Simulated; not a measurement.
Read the following structure.

```cif
data_structure
_symmetry_space_group_name_H-M 'P 1'
_symmetry_Int_Tables_number 1
_cell_length_a 6.5258
_cell_length_b 6.5258
_cell_length_c 8.4654
_cell_angle_alpha 90.000
_cell_angle_beta 90.000
_cell_angle_gamma 120.000
_cell_volume 312.21
loop_
_atom_site_label
_atom_site_type_symbol
_atom_site_fract_x
_atom_site_fract_y
_atom_site_fract_z
_atom_site_occupancy
C1 C 0.95296 0.26722 0.82131 1
C2 C 0.52493 0.12040 0.81647 1
C3 C 0.10035 0.97496 0.85159 1
C4 C 0.81111 0.54920 0.81743 1
C5 C 0.38253 0.40424 0.82008 1
C6 C 0.65948 0.82984 0.82350 1
C7 C 0.23630 0.68825 0.81362 1
C8 C 0.93261 0.26554 0.36111 1
C9 C 0.50398 0.12270 0.36080 1
C10 C 0.07540 0.97985 0.36253 1
C11 C 0.78973 0.55133 0.36110 1
C12 C 0.36105 0.40835 0.36118 1
C13 C 0.64691 0.83696 0.36111 1
C14 C 0.21827 0.69415 0.36086 1
C15 C 0.76418 0.31166 0.81362 1
C16 C 0.34099 0.17005 0.82351 1
C17 C 0.90010 0.02494 0.85142 1
C18 C 0.61797 0.59566 0.82012 1
C19 C 0.18939 0.45073 0.81745 1
C20 C 0.47556 0.87951 0.81648 1
C21 C 0.04750 0.73268 0.82134 1
C22 C 0.98017 0.50364 0.36085 1
C23 C 0.55161 0.36082 0.36087 1
C24 C 0.12303 0.21789 0.36196 1
C25 C 0.83738 0.78940 0.36196 1
C26 C 0.40875 0.64650 0.36077 1
C27 C 0.69449 0.07506 0.36078 1
C28 C 0.26583 0.93225 0.36147 1
O1 O 0.00000 0.00000 0.00000 1
```

**Interpret the file: composition, symmetry and coordination.**

The structure is one of C28O. Symmetry: P1 (translations only). Cell content 28 C, 1 O; Z = 1. The coordination shell of O holds two C in a bent arrangement at 1.46 Å. The contacts within bonding distance build C14O and C layers parallel to (001).

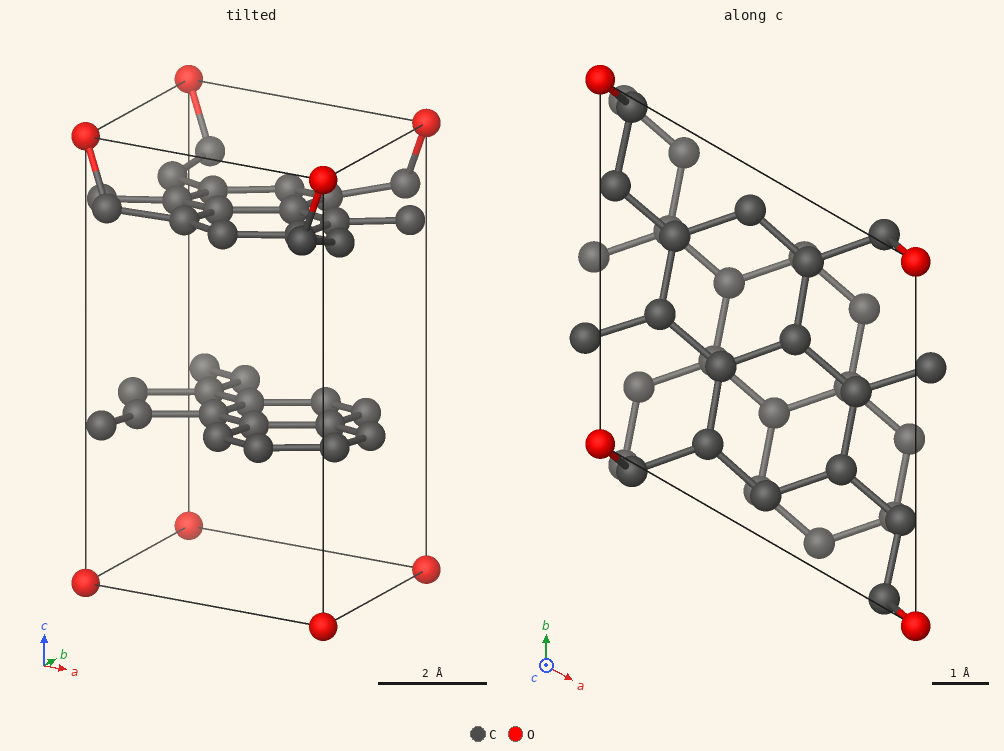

Crystal structure, ball-and-stick style, seen slightly off an axis and along the c axis. The lines enclose the simulation cell; boundary atoms appear with their images.

Its origin is a structure listed in the Materials Project, repeated into a supercell with a point defect put in. Later steps of the study changed the cell or its atoms. The atoms were relaxed in a fixed cell with the program, DFT PBE, scalar-relativistic, plane waves, PAW.

Timing: a run of the PBE relaxation behind this (29 atoms in its input) took 4.2 min on 4 threads of Intel Xeon Platinum 8488C (Sapphire Rapids), with a peak memory of 1.3 GiB. Launch command: `dft run input.yaml --threads 4 --pin off --max-ram 8192MiB --backend cpu --events-out ev --progress --plain --runs-dir out`. The host was shared, so the time is rough. The program was a development build.
